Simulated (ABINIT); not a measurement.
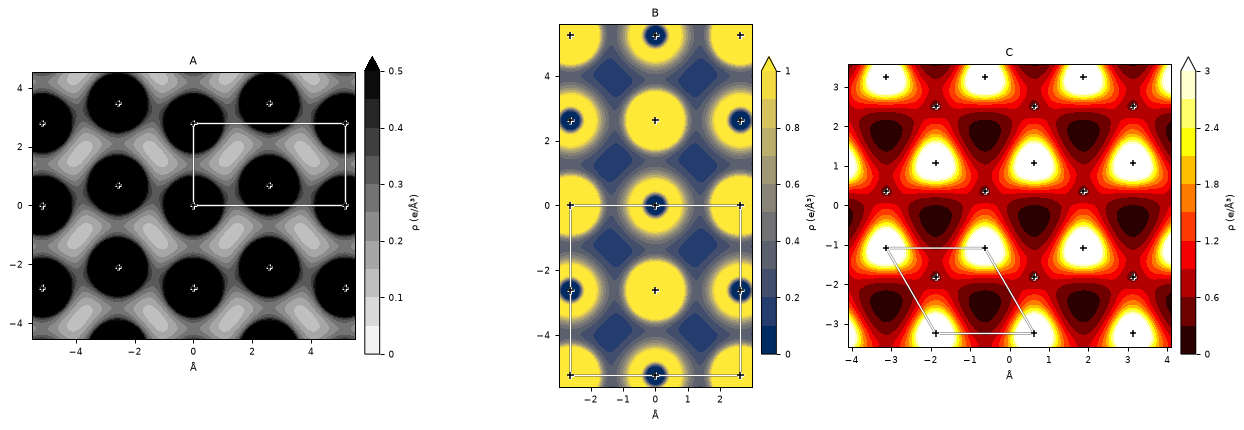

The valence electron density of 3 systems, each on a plane through atoms (crosses mark nuclei in the plane).

Computed with Kohn-Sham DFT of a periodic cell, LDA, JTH PAW LDA v2.0 in ABINIT 10.8.3.

System 1: BN, the (001) plane of the conventional cell. Space group P6₃/mmc; computed pressure about −3 GPa in this cell.

```
N B
1.0
     2.49824    0.00000    0.00000
    -1.24912    2.16354    0.00000
     0.00000    0.00000    6.63570
N B
2 2
Direct
  0.66667 0.33333 0.25000
  0.33333 0.66667 0.75000
  0.66667 0.33333 0.75000
  0.33333 0.66667 0.25000
```

System 2: Ge, the (100) plane of the conventional cell. Space group I4₁/amd; a cell that goes back to a database of computed crystals (as listed there, or changed since), not necessarily the ambient phase; computed pressure about −3 GPa in this cell.

System 3: ZrS, the (001) plane of the conventional cell. Space group Fm-3m; computed pressure about −10 GPa in this cell.

Which map belongs to which system?

Answer. Panel A is system 2, Ge: the plane holds Ge. Ge–Ge (2.67 Å): ρ at the midpoint is about 0.33 e/Å³. Panel B is system 3, ZrS: the plane holds Zr and S. Zr–S (2.62 Å): ρ at the midpoint is about 0.34 e/Å³. Panel C is system 1, BN: the plane holds N and B. B–N (1.44 Å): ρ at the midpoint is about 1.8 e/Å³.

Wall times: LDA single point (2 runs, 2 to 4 atoms), 5.2 to 5.6 s each; LDA band structure (2 atoms), 2.5 min. They ran on one thread of Arm Neoverse V1 or Arm Neoverse V2. Launch command: `abinit run.abi > log 2>&1`. This isn't a like-for-like benchmark. The hosts were shared with other jobs.
